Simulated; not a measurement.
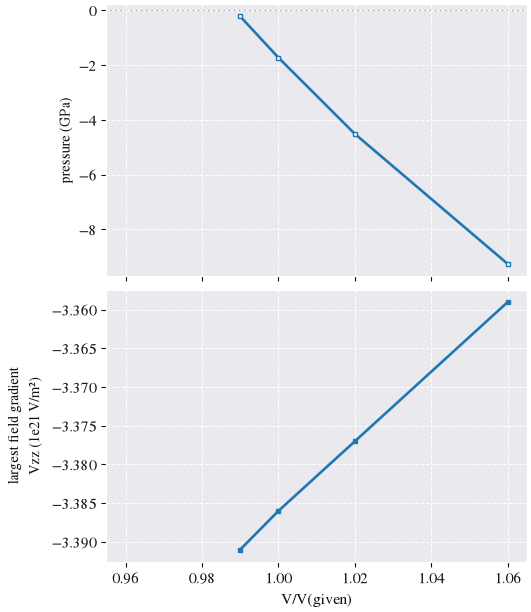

The plot gives the computed pressure and largest field gradient Vzz against V/V(given) for TiSi₂, space group Fddd (No. 70).

Cell as given: a = 5.926 Å, b = 4.884 Å, c = 4.760 Å, α = 75.82°, β = 53.04°, γ = 51.14°; 6 atoms.

Computed with an electronic-structure code: periodic Kohn-Sham DFT of a crystal at fixed atoms, scaled to the stated factor times the given cell; pressure positive in compression. Level: PBEsol.

method frozen-core PAW; relativity scalar; k mesh 8×8×8; occupations Fermi–Dirac; smearing width 0.08 eV; wave cutoff 420 eV; PAW set soft_2.

V(given) is 13.96 Å³/atom.

The point at V/V(given) 0.96 is left out of the plot. What does the calculation give there?

```csv
V/V(given),pressure (GPa),largest field gradient Vzz (1e21 V/m²)
0.96,4.8,-3.408
```

Keep in mind: PAW files made with PBE; no gap: field gradients move with the k mesh; shape and atomic fractions are frozen while scaling, which makes layered, chain and framework solids too stiff.

Time and hardware: 5 timed runs behind this (inputs of 6 atoms) took 7.7 to 49 s of wall time each (median 8.3 s), on 2 threads of Arm Neoverse V1. The hosts were shared, so the times are rough. The program was a development build.
